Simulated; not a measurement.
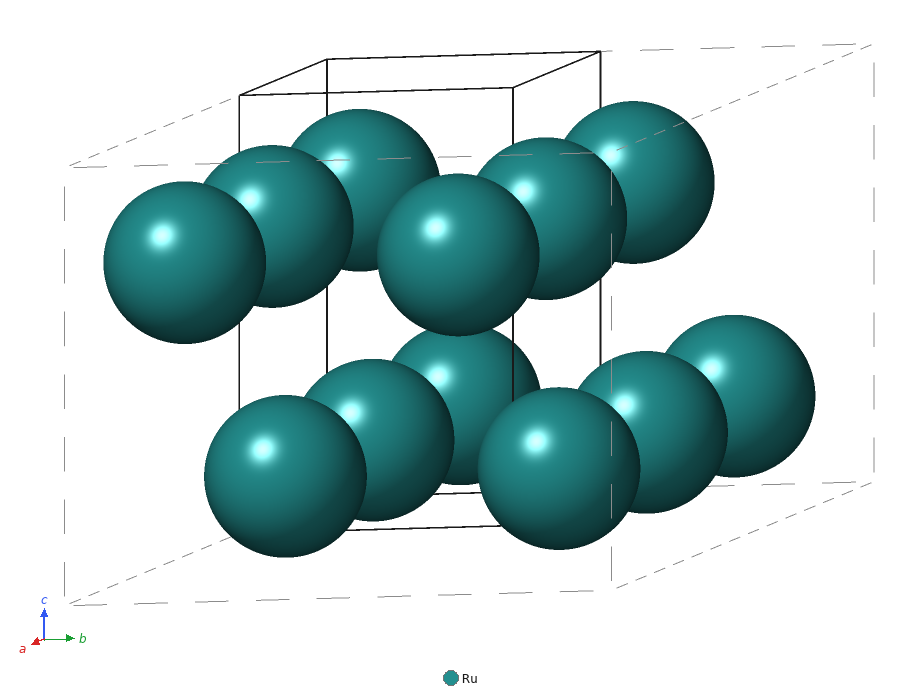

A spheres-only rendering, viewed slightly off an axis. Solid lines give the simulation cell, repeated here 3×2×1 times.

The run was set up as follows:
```yaml
crystal:
  lattice:
    - [2.7057993342, 0.0, 0.0]
    - [-1.3528996671, 2.343290961, 0.0]
    - [0.0, 0.0, 4.2819]
  atoms:
    - { symbol: Ru, position: [0.2906583085, 0.581316617, 0.2266458815] }
    - { symbol: Ru, position: [0.6666666667, 0.3333333333, 0.75] }
basis:
  ecutwfc: 500
kpoints:
  mp_grid: { grid: [24, 24, 12] }
hamiltonian:
  xc: r2scan
scf:
  occupations: { method: gaussian, width: 0.15 }
output:
  forces: true
  stress: true
  eigenvalues: true
```
Run as:
```sh
dft run input.yaml --threads 1 --pin off --max-ram 2560MiB --backend cpu --events-out ev --progress --plain --runs-dir out
```

Computational set-up: unnamed code, DFT r2SCAN, scalar-relativistic, plane waves, PAW, a cutoff energy of 500 eV, a 24×24×12 k-point grid, Gaussian smearing of 0.15 eV, no spin polarisation.

Is it conducting or gapped at this level?

No gap: in this calculation bands cross the Fermi level.

How far is the cell from zero pressure?

The computed pressure is 1.7 GPa (compressed: it would expand). The stress isn't hydrostatic: its largest component is 4.8 GPa in size.

Starting structure: a structure as deposited in the Crystallography Open Database. The cell was then strained or its atoms displaced on purpose. It was run through an electronic-structure code as a DFT input.

At this level of theory the run's own cell isn't at rest (force components up to 1.5 eV/Å), so its distances can differ from those at equilibrium, the more so the softer the solid.

Run time: the r2SCAN single point behind this (2 atoms in its input) took 2.1 min of wall time on one thread of Intel Xeon Platinum 8259CL (Skylake/Cascade Lake), with a peak memory of 1.2 GiB. The host was shared with other jobs. The program was a development build.
